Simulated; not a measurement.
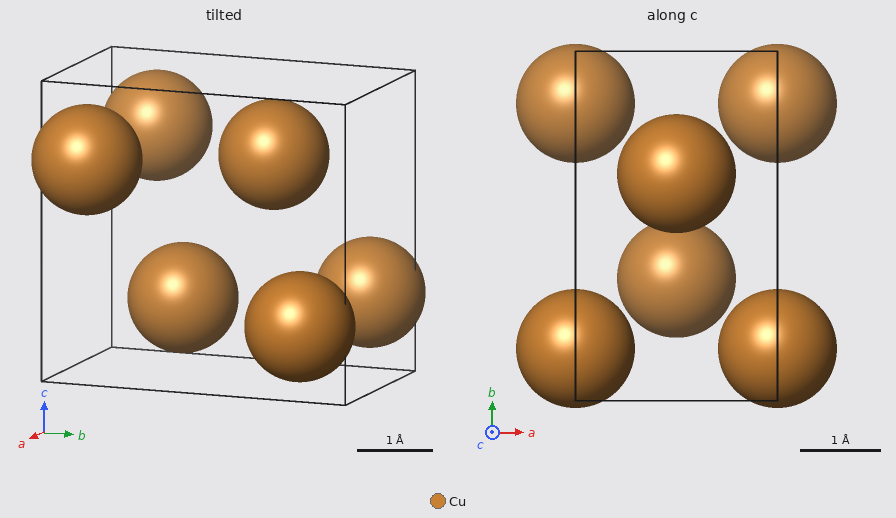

View slightly off an axis and along the c axis, drawn as a spheres-only model. The parallelepiped is the conventional unit cell.

Cu, space group Cmcm (No. 63), a = 2.53 Å, b = 4.39 Å, c = 4.11 Å, α = 90.00°, β = 90.00°, γ = 90.00°.

Method: DFT r2SCAN, scalar-relativistic, plane waves, PAW; plane-wave cutoff 500 eV, k-points about 0.13 Å⁻¹ apart, Gaussian smearing of 0.15 eV, no spin polarisation.

> What does the calculation say: metal or gapped?

No gap: in this calculation bands cross the Fermi level.

> How far is the cell from zero pressure?

The computed pressure is 0.6 GPa (compressed: it would expand). The stress isn't hydrostatic: its largest component is 2.7 GPa in size.

Provenance: a structure listed in the Materials Project. The cell was then strained or its atoms displaced on purpose. The program was used for an electronic-structure calculation on it.

The r2SCAN single point behind this (2 atoms in its input) took 59 s of wall time on one thread of Intel Xeon at 2.7 GHz, with a peak memory of 0.84 GiB. The host was shared with other jobs. The program was a development build.
